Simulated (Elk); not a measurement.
Run report: SiO₂, single-point calculation

- system: SiO₂ (I-42d, 6 atoms in the cell)
- method: DFT, PBE, all-electron APW+lo, Dirac cores, scalar-relativistic bands (Elk 11.2.3 (patched build))

The structure derives from an entry of the Crystallography Open Database. Its volume is 0.98 times that of the source entry. The run did not end well. It belongs to a series of runs on one base structure; here: volume scaled by 0.98.

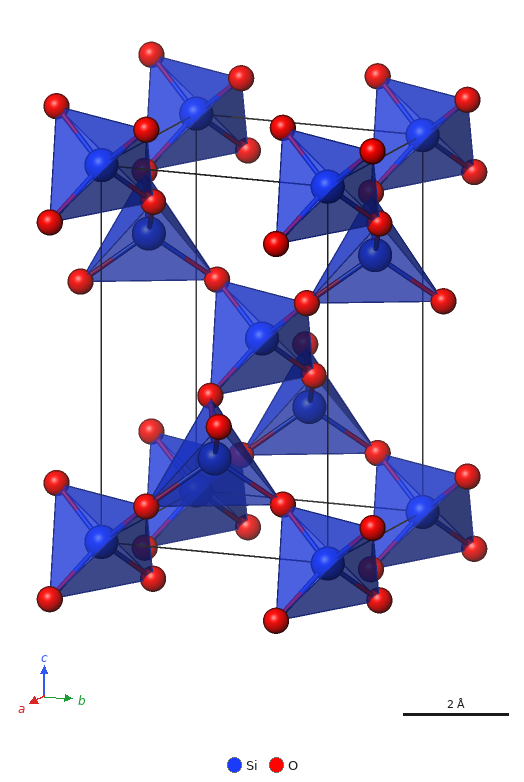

*The structure (polyhedral view of the cell 2 times as large as that of the calculation, set on its symmetry axes, seen slightly off an axis; polyhedra are completed across the faces of the cell). An atom can appear more than once, as a periodic image.*

**Input (elk.in)**
```
tasks
  0
  110
  115
  21

xctype
  20

rgkmax
  7.5

gmaxvr
  14.0

lmaxapw
  10

lmaxo
  7

lmaxi
  3

nrmtscf
  2.0

nempty
  8

epspot
  1e-06

epsengy
  1e-05

maxscl
  120

hmaxvr
  6.0

lradstp
  4

swidth
  0.001

tforce
  .true.

sppath
  './'

avec
  -4.45619397405 4.45619397405 7.02764905492
  4.45619397405 -4.45619397405 7.02764905492
  4.45619397405 4.45619397405 -7.02764905492

atoms
  2
  'Si.in'
  2
  0.000000000000 0.000000000000 0.000000000000   0.000 0.000 0.000
  0.750000000000 0.250000000000 0.500000000000   0.000 0.000 0.000
  'O.in'
  4
  0.998380000000 0.625000000000 0.873380000000   0.000 0.000 0.000
  0.375000000000 0.248380000000 0.373380000000   0.000 0.000 0.000
  0.751620000000 0.125000000000 0.126620000000   0.000 0.000 0.000
  0.875000000000 0.001620000000 0.626620000000   0.000 0.000 0.000

ngridk
  6 6 6

plot1d
  9 40
  0.0000000000 0.0000000000 0.0000000000
  0.0000000000 -0.0000000000 0.5000000000
  0.2500000000 0.2500000000 0.2500000000
  -0.0000000000 0.5000000000 0.0000000000
  0.0000000000 0.0000000000 0.0000000000
  0.5000000000 0.5000000000 -0.5000000000
  0.3505189750 0.6494810250 -0.3505189750
  -0.3505189750 0.3505189750 0.3505189750
  0.0000000000 0.0000000000 0.0000000000
```

**Species file Si.in**
```
 'Si'                                       : spsymb
 'silicon'                                  : spname
  -14.0000                                  : spzn
   51196.73458                              : spmass
  0.534522E-06    1.5300    46.0261    400    : rminsp, rmt, rmaxsp, nrmt
   7                                        : nstsp
   1   0   1   2.00000  T                   : nsp, lsp, ksp, occsp, spcore
   2   0   1   2.00000  T
   2   1   1   2.00000  T
   2   1   2   4.00000  T
   3   0   1   2.00000  F
   3   1   1   1.00000  F
   3   1   2   1.00000  F
   1                                        : apword
    0.1500   0  F                           : apwe0, apwdm, apwve
   0                                        : nlx
  3    : nlorb
   0   2                                    : lorbl, lorbord
    0.1500   0  F                           : lorbe0, lorbdm, lorbve
    0.1500   1  F
   1   2                                    : lorbl, lorbord
    0.1500   0  F                           : lorbe0, lorbdm, lorbve
    0.1500   1  F
   2   2
    0.3000   0  F
    0.3000   1  F
```

**Species file O.in**
```
 'O'                                        : spsymb
 'oxygen'                                   : spname
  -8.00000                                  : spzn
   29165.12205                              : spmass
  0.707107E-06    1.2500    30.4661    300    : rminsp, rmt, rmaxsp, nrmt
   4                                        : nstsp
   1   0   1   2.00000  T                   : nsp, lsp, ksp, occsp, spcore
   2   0   1   2.00000  F
   2   1   1   2.00000  F
   2   1   2   2.00000  F
   1                                        : apword
    0.1500   0  F                           : apwe0, apwdm, apwve
   0                                        : nlx
   3                                        : nlorb
   0   2                                    : lorbl, lorbord
    0.1500   0  F                           : lorbe0, lorbdm, lorbve
    0.1500   1  F
   1   2                                    : lorbl, lorbord
    0.1500   0  F                           : lorbe0, lorbdm, lorbve
    0.1500   1  F
   0   2                                    : lorbl, lorbord
    0.1500   0  F                           : lorbe0, lorbdm, lorbve
   -0.8727   0  T
```

Run on 2 threads of Intel Xeon @ 2.50GHz (Skylake/Cascade Lake), 12 GiB of memory available, shared host.

Command:
```bash
OMP_NUM_THREADS=2 elk
```

**INFO.OUT (set-up, first and last loops)**
```
┌─────────────────────────┐
│ Elk code version 11.2.3 │
└─────────────────────────┘

All units are atomic (Hartree, Bohr, etc.)

┌─────────────────────────────────────────────────┐
│ Ground-state run starting from atomic densities │
└─────────────────────────────────────────────────┘

Lattice vectors :
  -4.456193974       4.456193974       7.027649055
   4.456193974      -4.456193974       7.027649055
   4.456193974       4.456193974      -7.027649055

Reciprocal lattice vectors :
  0.1344532889E-16  0.7049945922      0.4470332296
  0.7049945922      0.1344532889E-16  0.4470332296
  0.7049945922      0.7049945922      0.1183757691E-16

Unit cell volume      :    558.2107952
Brillouin zone volume :   0.4443665647

Muffin-tin inner radius fraction :   0.1000000000E-01

Nuclei treated as point charges

Species : 1 (Si)
 parameters loaded from : Si.in
 name : silicon
 nuclear charge    :   -14.00000000
 electronic charge :    14.00000000
 atomic mass :    51196.73458
 muffin-tin radius :    1.530000000
 number of radial points in muffin-tin :    797
 inner part over the whole radius :   0.9918460039E-02
 number on inner part of muffin-tin    :    561
 approximate nuclear radius :   0.5963282101E-04
 number of mesh points to nuclear radius :    278
 atomic positions (lattice), magnetic fields (Cartesian) :
  1 :   0.00000000  0.00000000  0.00000000    0.00000000  0.00000000  0.00000000
  2 :   0.75000000  0.25000000  0.50000000    0.00000000  0.00000000  0.00000000

Species : 2 (O)
 parameters loaded from : O.in
 name : oxygen
 nuclear charge    :   -8.000000000
 electronic charge :    8.000000000
 atomic mass :    29165.12205
 muffin-tin radius :    1.250000000
 number of radial points in muffin-tin :    597
 inner part over the whole radius :   0.9513260045E-02
 number on inner part of muffin-tin    :    413
 approximate nuclear radius :   0.5115538663E-04
 number of mesh points to nuclear radius :    198
 atomic positions (lattice), magnetic fields (Cartesian) :
  1 :   0.99838000  0.62500000  0.87338000    0.00000000  0.00000000  0.00000000
  2 :   0.37500000  0.24838000  0.37338000    0.00000000  0.00000000  0.00000000
  3 :   0.75162000  0.12500000  0.12662000    0.00000000  0.00000000  0.00000000
  4 :   0.87500000  0.00162000  0.62662000    0.00000000  0.00000000  0.00000000

Total number of atoms per unit cell :    6
Total muffin-tin volume :    62.72987279
 ratio of muffin-tin to unit cell volume :   0.1123766744

Spin treatment :
 spin-unpolarised

Number of Bravais lattice symmetries :   16
Number of crystal symmetries         :    8
Crystal has no inversion symmetry
Complex Hermitian eigensolver will be used

k-point grid :      6     6     6
k-point offset :    0.000000000       0.000000000       0.000000000
k-point set is reduced with full crystal symmetry group
Total number of k-points :       41

Muffin-tin radius times maximum |G+k| :    7.500000000
 using average radius
Maximum |G+k| for APW functions       :    5.583126551
Maximum (1/2)|G+k|²                   :    15.58565104
Maximum |G| for potential and density :    14.00000000
Constant for pseudocharge density :    5
 order of it for each species :   12  12
 order of it for pair densities of each species (exact exchange by exxq0 0: 13) :   12   9
Radial integration step length :    4

G-vector grid sizes :     45    45    45
Number of G-vectors :    25755

Maximum angular momentum used for
 APW functions            :   10
 outer part of muffin-tin :    7
 inner part of muffin-tin :    3

Total nuclear charge    :   -60.00000000
Total core charge       :    28.00000000
Total valence charge    :    32.00000000
Total excess charge     :    0.000000000
Total electronic charge :    60.00000000

Effective Wigner radius, rₛ :    1.304726421

Number of empty states         :     48
Total number of valence states :     65
Total number of core states    :     28

Third-order local-orbitals added for an l without core states : T
Total number of local-orbitals :     60

Exchange-correlation functional :     20     0     0
 Perdew-Burke-Ernzerhof, Phys. Rev. Lett. 77, 3865 (1996)
 gradient requirement :    1
 generalised gradient approximation (GGA)

Smearing type :    3
 Fermi-Dirac
Smearing width :   0.1000000000E-02
Effective electronic temperature (K) :    315.7750248

Mixing type :    3
 Broyden mixing, J. Phys. A: Math. Gen. 17, L317 (1984)

Kohn-Sham potential initialised from atomic data

┌──────────────────────────────┐
│ Self-consistent loop started │
└──────────────────────────────┘

┌─────────────────┐
│ Loop number : 1 │
└─────────────────┘

Energies :
 Fermi                       :    -0.12100237172773
 sum of occupied eigenvalues :     -481.21782139797
 electron kinetic            :      887.24946787818
 core electron kinetic       :      803.78437794898
 Coulomb                     :     -1692.9151006372
 Coulomb potential           :     -1257.3336559241
 nuclear-nuclear             :     -136.37605069910
 electron-nuclear            :     -1858.7755287233
 Hartree                     :      302.23647878518
 Madelung                    :     -1064.2482726752
 xc potential                :     -111.13363335210
 exchange                    :     -75.141290145514
 correlation                 :     -2.2014082730098
 electron entropic           :    -0.23676785265427E-11
 total energy                :     -883.00833117754

Density of states at Fermi energy :   0.1000719236E-06
 (states/Hartree/unit cell)

Estimated indirect band gap :   0.3105590244
 from k-point 1 to k-point 1
Estimated direct band gap   :   0.3105590244
 at k-point 1

Charges :
 core                        :    28.00000000
 valence                     :    32.00000000
 interstitial                :    12.95066946
 muffin-tins (core leakage)
  species : 1 (Si)
   atom 1                    :    10.66283566     (  0.4186346892E-01)
   atom 2                    :    10.66283566     (  0.4186346892E-01)
  species : 2 (O)
   atom 1                    :    6.430914805     (  0.7264908767E-05)
   atom 2                    :    6.430914805     (  0.7264908767E-05)
   atom 3                    :    6.430914805     (  0.7264908767E-05)
   atom 4                    :    6.430914805     (  0.7264908767E-05)
 total in muffin-tins        :    47.04933054
 total calculated charge     :    59.91594975
 total charge                :    60.00000000
 error                       :   0.8405025099E-01

┌─────────────────┐
│ Loop number : 2 │
└─────────────────┘

Energies :
 Fermi                       :    -0.11816473998158
 sum of occupied eigenvalues :     -481.10116463063
 electron kinetic            :      887.05093013828
 core electron kinetic       :      803.75511848555
 Coulomb                     :     -1692.8034563126
 Coulomb potential           :     -1257.3560292816
 nuclear-nuclear             :     -136.37605069910
 electron-nuclear            :     -1858.5288378952
 Hartree                     :      302.10143228165
 Madelung                    :     -1064.1254416718
 xc potential                :     -110.79606548728
 exchange                    :     -75.118603259251
 correlation                 :     -2.2015072821175
 electron entropic           :    -0.23667305098569E-11
 total energy                :     -883.07263671569

Density of states at Fermi energy :   0.1000649348E-06
 (states/Hartree/unit cell)

Estimated indirect band gap :   0.3088093190
 from k-point 1 to k-point 1
Estimated direct band gap   :   0.3088093190
 at k-point 1

Charges :
 core                        :    28.00000000
 valence                     :    32.00000000
 interstitial                :    12.97880484
 muffin-tins (core leakage)
  species : 1 (Si)
   atom 1                    :    10.66577856     (  0.4182014498E-01)
   atom 2                    :    10.66577856     (  0.4182014498E-01)
  species : 2 (O)
   atom 1                    :    6.422409513     (  0.7271465343E-05)
   atom 2                    :    6.422409513     (  0.7271465343E-05)
   atom 3                    :    6.422409513     (  0.7271465343E-05)
   atom 4                    :    6.422409513     (  0.7271465343E-05)
 total in muffin-tins        :    47.02119516
 total calculated charge     :    59.91603751
 total charge                :    60.00000000
 error                       :   0.8396248912E-01

RMS change in Kohn-Sham potential (target) :    1.294048414     (  0.1000000000E-05)
Absolute change in total energy (target)   :   0.6430553815E-01 (  0.1000000000E-04)

[... loops left out ...]

┌─────────────────┐
│ Loop number : 6 │
└─────────────────┘

Energies :
 Fermi                       :     0.36624124599547E-01
 sum of occupied eigenvalues :     -474.21595860464
 electron kinetic            :      882.84321646242
 core electron kinetic       :      803.86099468551
 Coulomb                     :     -1688.0911799472
 Coulomb potential           :     -1258.4334116241
 nuclear-nuclear             :     -136.37605069910
 electron-nuclear            :     -1847.9819132286
 Hartree                     :      296.26678398053
 Madelung                    :     -1058.8744741351
 xc potential                :     -98.625763442943
 exchange                    :     -74.159125897053
 correlation                 :     -2.2073062193541
 electron entropic           :    -0.23447418758833E-11
 total energy                :     -881.61439560118

Density of states at Fermi energy :   0.1000524047E-06
 (states/Hartree/unit cell)

Estimated indirect band gap :   0.2296041055
 from k-point 1 to k-point 1
Estimated direct band gap   :   0.2296041055
 at k-point 1

Charges :
 core                        :    28.00000000
 valence                     :    32.00000000
 interstitial                :    14.18630015
 muffin-tins (core leakage)
  species : 1 (Si)
   atom 1                    :    10.79331973     (  0.3950813734E-01)
   atom 2                    :    10.79331973     (  0.3950813734E-01)
  species : 2 (O)
   atom 1                    :    6.056765098     (  0.7412541821E-05)
   atom 2                    :    6.056765098     (  0.7412541821E-05)
   atom 3                    :    6.056765098     (  0.7412541821E-05)
   atom 4                    :    6.056765098     (  0.7412541821E-05)
 total in muffin-tins        :    45.81369985
 total calculated charge     :    59.92076735
 total charge                :    60.00000000
 error                       :   0.7923265208E-01

RMS change in Kohn-Sham potential (target) :   0.4057280081E-01 (  0.1000000000E-05)
Absolute change in total energy (target)   :    1.054120099     (  0.1000000000E-04)

┌─────────────────┐
│ Loop number : 7 │
└─────────────────┘
```

**File EVALCORE.OUT**
```
Species :    1 (Si), atom :    1
 n =  1, l =  0, k =  1 :   -65.32591457
 n =  2, l =  0, k =  1 :   -4.825058256
 n =  2, l =  1, k =  1 :   -3.225861945
 n =  2, l =  1, k =  2 :   -3.202107106

Species :    1 (Si), atom :    2
 n =  1, l =  0, k =  1 :   -65.32591457
 n =  2, l =  0, k =  1 :   -4.825058256
 n =  2, l =  1, k =  1 :   -3.225861945
 n =  2, l =  1, k =  2 :   -3.202107106

Species :    2 (O), atom :    1
 n =  1, l =  0, k =  1 :   -18.48345239

Species :    2 (O), atom :    2
 n =  1, l =  0, k =  1 :   -18.48345239

Species :    2 (O), atom :    3
 n =  1, l =  0, k =  1 :   -18.48345239

Species :    2 (O), atom :    4
 n =  1, l =  0, k =  1 :   -18.48345239
```

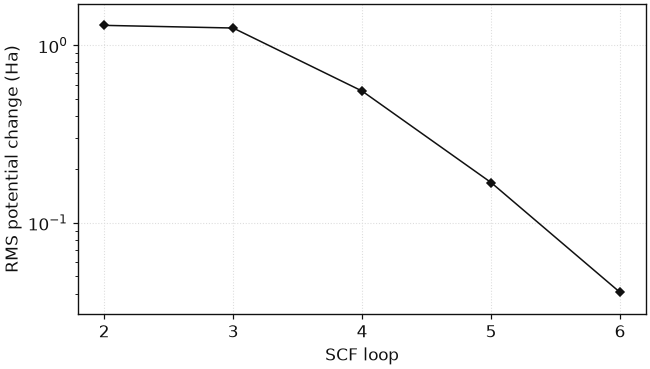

*Convergence of the self-consistent field: RMS potential change against the SCF loop.*

The run ended after 6 loops.

**What the run reported**

| quantity | value |
| --- | --- |
| outcome | stopped at the time limit |
| space group (tolerance 0.01 Å) | I-42d (122) |
| wall time | 17 min (CPU time 34 min) |
| peak memory | 0.36 GiB |

The run was cut off by its time limit, so the output is incomplete.
